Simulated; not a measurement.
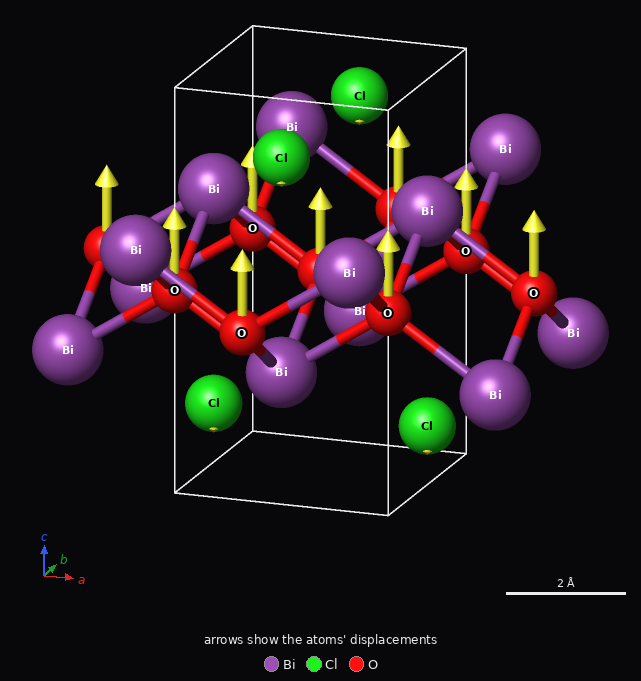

One vibrational mode of solid BiClO at the zone centre. Displacements are drawn as yellow arrows; their common scale and sign are arbitrary. The picture is a ball-and-stick view of the cell of the calculation, seen slightly off an axis. Only the shorter bonds are drawn.

Computed with DFT LDA, scalar-relativistic, plane waves, PAW. Settings: plane-wave cutoff 420 eV; k-point mesh 6 × 6 × 4; occupations fixed; no spin polarisation.

Frequencies are those without the non-analytic (LO–TO) term.

Question: What mode is this, and where does it lie in the spectrum?

Answer: This is the A₂u mode at 476 cm⁻¹, the highest optical level, infrared-active by symmetry. The O sublattice moves against the Cl and Bi sublattices, along c; the kinetic energy is shared as O 93 %, Bi 4 %, Cl 3 %. Its infrared intensity is 14 (D/Å)²/amu.

The LDA phonon run behind this took 18 min on 2 threads of Intel Xeon at 2.5 GHz (Skylake/Cascade Lake), with a peak memory of 1.5 GiB. The host was shared, and the program was a development build.
